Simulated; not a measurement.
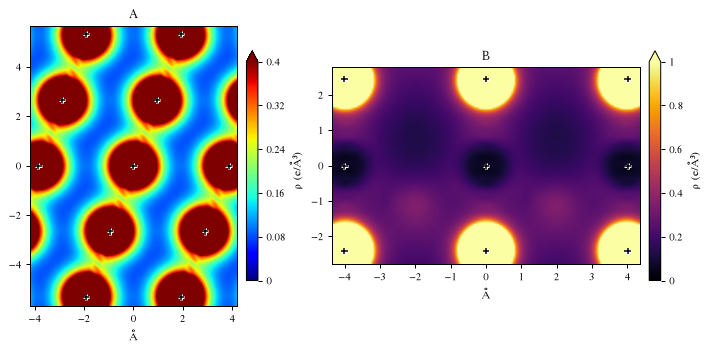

The valence electron density of 2 systems, each on a plane through atoms (crosses mark nuclei in the plane).

These are results of DFT PBEsol, scalar-relativistic, plane waves, PAW, not measurements.

System 1: Ge, the (111) plane of the conventional cell. Space group Cmmm; a structure from a database of computed crystals, not necessarily the ambient phase; changed on purpose from its base cell (strain -0.015 along x and y, +0.030 along z, atoms carried along).

```
Ge
1.0
     2.72373    0.00000    0.00000
     0.00000    4.96342    0.00000
     0.00000    0.00000    2.72201
Ge
2
Direct
  0.00000 0.50000 0.00000
  0.50000 0.00000 0.00000
```

System 2: Al3Ni2, the (100) plane of the conventional cell. Space group P-3m1; a cell that goes back to a database of computed crystals (as listed there, or changed since), not necessarily the ambient phase; computed without spin polarisation.

```xyz
5
Lattice="4.0031 0.0000 0.0000 -2.0016 3.4668 0.0000 0.0000 0.0000 4.8595" Properties=species:S:1:pos:R:3 pbc="T T T"
Al    0.0000    0.0000    0.0000
Al    0.0000    2.3112    3.1479
Al    2.0016    1.1556    1.7116
Ni    0.0000    2.3112    0.7074
Ni    2.0016    1.1556    4.1521
```

Match each panel to its system.

Panel A is system 1, Ge: the plane holds Ge. Ge–Ge (2.83 Å): ρ is about 0.21 e/Å³ halfway. Panel B is system 2, Al3Ni2: the plane holds Al and Ni. Al–Ni (2.42 Å): ρ at the midpoint is about 0.34 e/Å³.

Wall time of the runs: PBEsol single point, 23 s on 2 threads of Arm Neoverse N1; PBEsol cell relaxation (5 atoms), 57 s on one thread of Arm Neoverse V2. Launch command of the longer: `dft run input.yaml --threads 1 --pin off --max-ram 2560MiB --backend cpu --events-out ev --progress --plain --runs-dir out`. The times give a sense of scale, and aren't a controlled comparison. The hosts were shared, so the times are rough. The program was a development build.
